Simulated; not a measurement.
System: Li₂S.

Input file:

```
crystal:
  lattice:
    - [0.0, 2.774151309, 2.774151309]
    - [2.774151309, 0.0, 2.774151309]
    - [2.774151309, 2.774151309, 0.0]
  atoms:
    - { symbol: Li, position: [0.216084222, 0.216084222, 0.283915778] }
    - { symbol: Li, position: [0.716084222, 0.716084222, 0.783915778] }
    - { symbol: S, position: [0.0146834373, 0.0146834373, -0.0146834373] }
basis:
  ecutwfc: 520.0
kpoints:
  mp_grid: { grid: [8, 8, 8] }
hamiltonian:
  xc: r2scan
scf:
  occupations: { method: gaussian, width: 0.05 }
output:
  forces: true
  stress: true
  eigenvalues: true
  write_density: true
  write_potential: true
  elf: true
  volumetric_format: npy
```

Launched as:

```sh
dft run input.yaml --threads 1 --pin off --max-ram 2048MiB --backend cpu --events-out ev --progress --plain --runs-dir out
```

Below, planes, directions and counts refer to the conventional cell (a = 3.92 Å, b = 3.92 Å, c = 5.55 Å, α = 90.00°, β = 90.00°, γ = 90.00°).

Space group I4mm; changed on purpose from its base cell (mode 6 frozen in at -0.193 Å, equal normal strain along x, y and z -0.0250); not relaxed (largest force 1.3 eV/Å); computed pressure about 6 GPa in this cell.

All numbers below come from DFT r2SCAN, scalar-relativistic, plane waves, PAW.

**What will maps of the valence pseudo-density and electron localisation function show?**

Li–S (2.26 Å): the density is about 0.42 e/Å³ at the midpoint; the ELF peaks at about 0.90 in the valence shell of S, 0.9 Å from its nucleus, and falls to about 0.05 next to Li: a closed-shell, largely ionic contact.
Li–S (2.57 Å): the density is about 0.25 e/Å³ at the midpoint; the ELF peaks at about 0.85 in the valence shell of S, 0.9 Å from its nucleus, and falls to about 0 next to Li: a closed-shell, largely ionic contact.

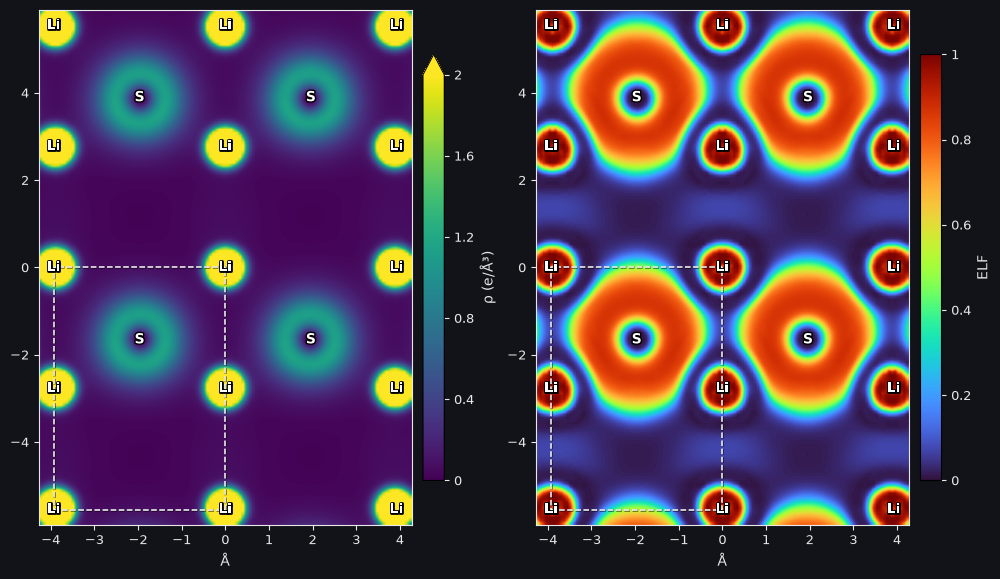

Computed valence pseudo-density and electron localisation function on the (100) plane of the conventional cell, in this order. 

The density is the valence pseudo-density of a PAW calculation; it isn't the true density close to the nuclei.

Run time: the r2SCAN single point behind this (3 atoms in its input) took 8.2 s on one thread of Arm Neoverse V1, with a peak memory of 0.44 GiB. The host was shared, and the program was a development build.
